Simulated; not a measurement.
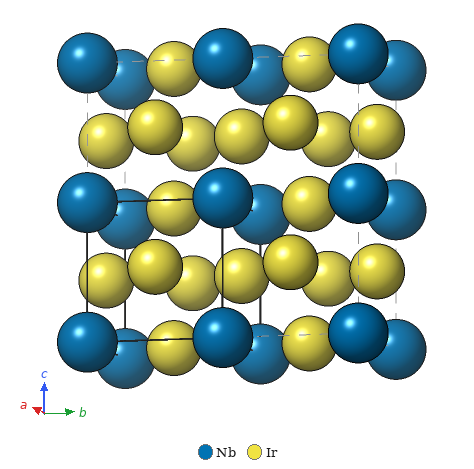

Crystal structure, spheres-only style, seen from a general direction. The picture spans 1×2×2 cells, one conventional unit cell being drawn with solid lines.

NbIr₃, space group Pmm2 (No. 25), a = 3.89 Å, b = 3.89 Å, c = 3.89 Å, α = 90.00°, β = 90.00°, γ = 90.00°.

Computational set-up: DFT PBEsol, scalar-relativistic, plane waves, PAW, a cutoff energy of 420 eV, 10×10×10 k-points, Gaussian smearing of 0.1 eV, no spin polarisation.

Predict the gap.

No gap: in this calculation bands cross the Fermi level.

How far is the cell from zero pressure?

The computed pressure is -1.6 GPa (stretched: it would shrink).

Provenance: a structure as deposited in the Crystallography Open Database. The cell was then strained or its atoms displaced on purpose. It went into a calculation with the program.

At this level of theory the cell isn't at rest (forces up to 1.0 eV/Å), so its distances can differ from those at equilibrium, the more so the softer the solid.

The PBEsol single point behind this (4 atoms in its input) took 23 s (wall time) on one thread (processor not recorded). The command was `dft run input.yaml --threads 1 --pin off --max-ram 1331MiB --backend cpu --events-out ev --progress --plain --runs-dir out`. The program was a development build.
